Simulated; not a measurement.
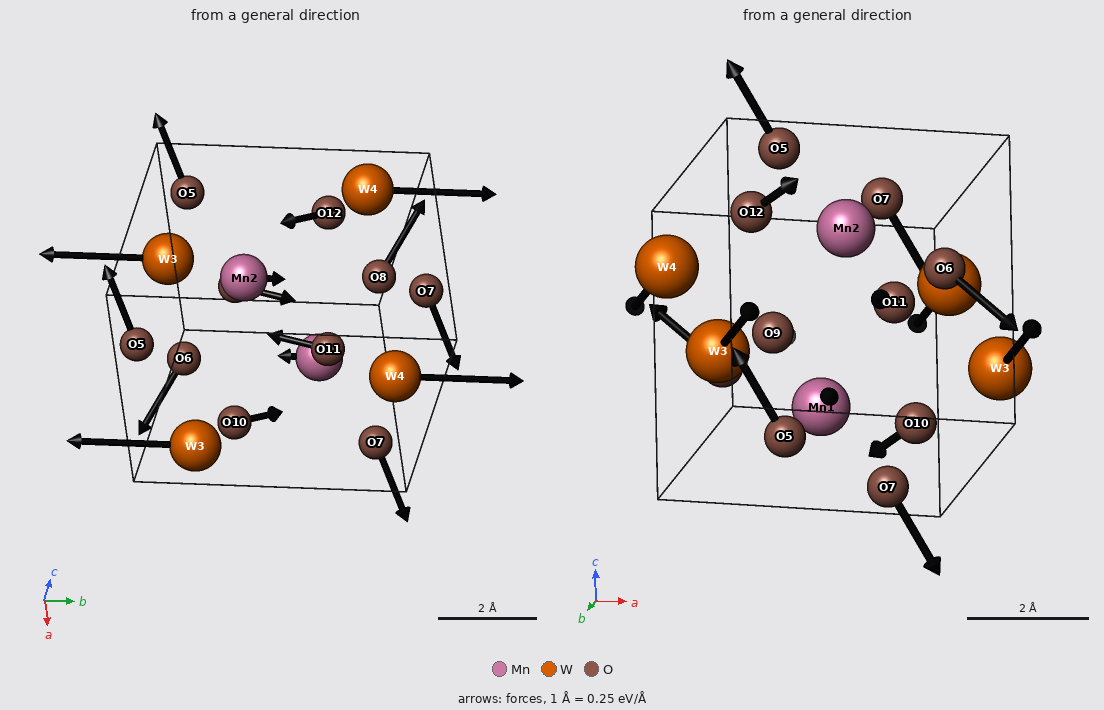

View from two general directions, drawn as a spheres-only model. The lines enclose the simulation cell; boundary atoms appear with their images. The arrows are the computed forces on the atoms.

System: MnWO$_{4}$. The numbers come from DFT, PAW plane waves, PBE+U, using a cutoff energy of 420 eV, k-points on a 4×3×4 grid, Fermi-Dirac smearing of 0.1 eV, U = 7.60 eV and J = 0.46 eV on Mn d, U = 1.79 eV and J = 0.92 eV on W d, collinear spins.

Q: Judging by the arrows, is the geometry relaxed?

A: No. The atoms still feel forces of up to about 0.56 eV/Å, far above a usual threshold of 0.01 to 0.03 eV/Å.

Q: Find the atom with the largest force.

A: W3 and W4, about 0.56 eV/Å.

The geometry is that of a structure as deposited in the Crystallography Open Database, scaled to 99.5 % of the listed volume, without relaxation. It went into a calculation with the program.

Time and hardware: the run behind this (12 atoms in its input) needed 3.1 min on 2 threads (processor not recorded). The program was a development build.
